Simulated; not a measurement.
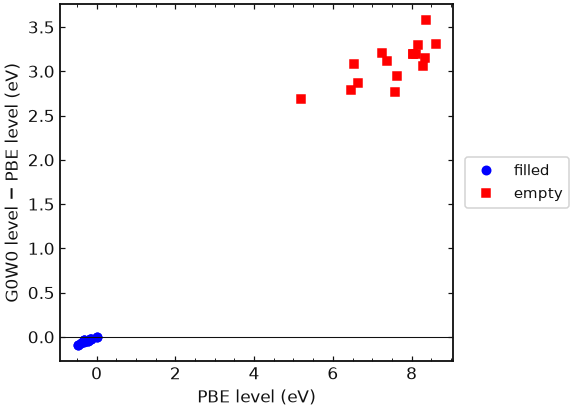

Change of each level from PBE to G0W0 against its PBE energy, both sets counted from their own valence top.

System: rocksalt KCl, space group Fm-3m (No. 225), 2 atoms in the primitive cell, relaxed with r2SCAN; cubic a = 6.290 Å. Starting point: PBE, built-in PAW set, no spin polarisation, no spin-orbit coupling, 4×4×4 k mesh, 420 eV cutoff, fixed occupations. Many-body step: G0W0 with empty bands 185, screening cutoff 120 eV and frequency treatment contour deformation.

Question: By how much does the gap open?

Answer: Over the k points that were corrected, the smallest gap goes from 5.19 eV in PBE (direct at Γ) to 7.88 eV in G0W0 (direct at Γ), a change of +2.69 eV (+52 %).

Question: What are the quasiparticle weights at the band edges?

Answer: The quasiparticle weight (renormalisation factor) lies between 0.80 and 0.87 for the top filled and first empty levels.

Question: Is the correction a rigid shift of the empty levels?

Answer: Counted from the valence top, the lowest empty level moves by +2.69 eV at Γ, +3.08 eV at X and +2.77 eV at L; over the 8 points that were corrected the shifts run from +2.69 to +3.19 eV: a spread of 0.50 eV on a mean of 2.93 eV, so one scissor shift doesn't describe this level. The top filled level also moves against the valence top, by −0.09 eV at W.

```csv
k point,PBE direct gap (eV),G0W0 direct gap (eV)
Γ,5.19,7.88
X,6.75,9.88
L,7.91,10.72
```

The k mesh is coarse (spacing up to 0.43 Å⁻¹), so the values aren't converged. Bands, cutoffs and mesh are finite, so these values aren't at the basis limit.

The run behind this (2 atoms in its input) needed 23 s of wall time on one NVIDIA H100 GPU, with 2 threads of AMD EPYC 7R13 (Zen 3). The host was shared, so the time is rough. The program was a development build.
